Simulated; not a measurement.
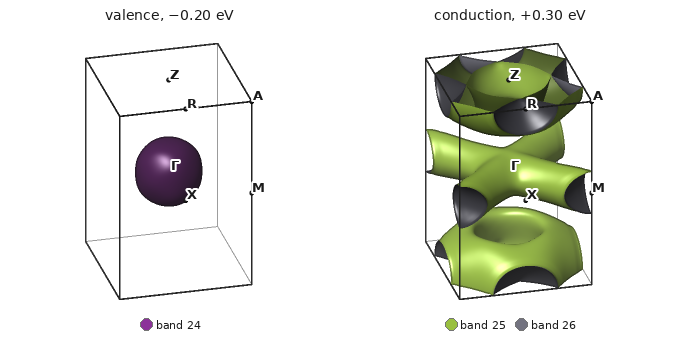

ZrO$_{2}$ (P4_2/mnm): constant-energy surfaces at both band edges (energies from each edge).

Computed with DFT PBE, scalar-relativistic, plane waves, PAW; levels and slopes on a dense k mesh at the converged density. No spin polarisation. The levels come from a k mesh of 20×20×30 points. The geometry was not relaxed. The cell comes from a database of computed structures, not from a measurement.

Masses come from a second pass at points close to the extrema; at the energies drawn a band may no longer be parabolic.

Is the gap direct or indirect, and how large does the calculation make it?

The gap is indirect, 3.62 eV at this level of theory (semilocal functionals give gaps that are too small, and can reorder valleys that lie close). It is nearly direct: the smallest vertical gap, at Γ, is only 3.62 eV, so the kind of gap isn't settled at this level. Another valley lies within 0.05 eV of an edge, so the kind of gap can change with the cell or the functional.

Give the valleys and their effective masses.

Valence band (extrema up to 0.20 eV from the edge): one maximum at Γ, principal masses 1.90, 1.90 and 2.23 mₑ. Band 24 forms the valence edge.
Conduction band (extrema up to 0.30 eV from the edge): two equivalent minima at R, two bands meeting there; one minimum at Γ, principal masses 0.51, 1.14 and 1.14 mₑ; one minimum at M, 0.05 eV above the edge, two bands meeting there. Band 25 forms the conduction edge; band 26 meets it there.

Where one band's surface lies inside another's, the outer one hides all or part of it.

Spin-orbit coupling, left out here, can change the gap, its kind, the place of the band edges and the masses, since the compound holds Zr.

The run (self-consistency and the dense mesh) took 56 s on 2 threads of Intel(R) Xeon(R) Platinum 8259CL CPU @ 2.50GHz (Skylake/Cascade Lake), on a shared host, peak memory 1.3 GiB.
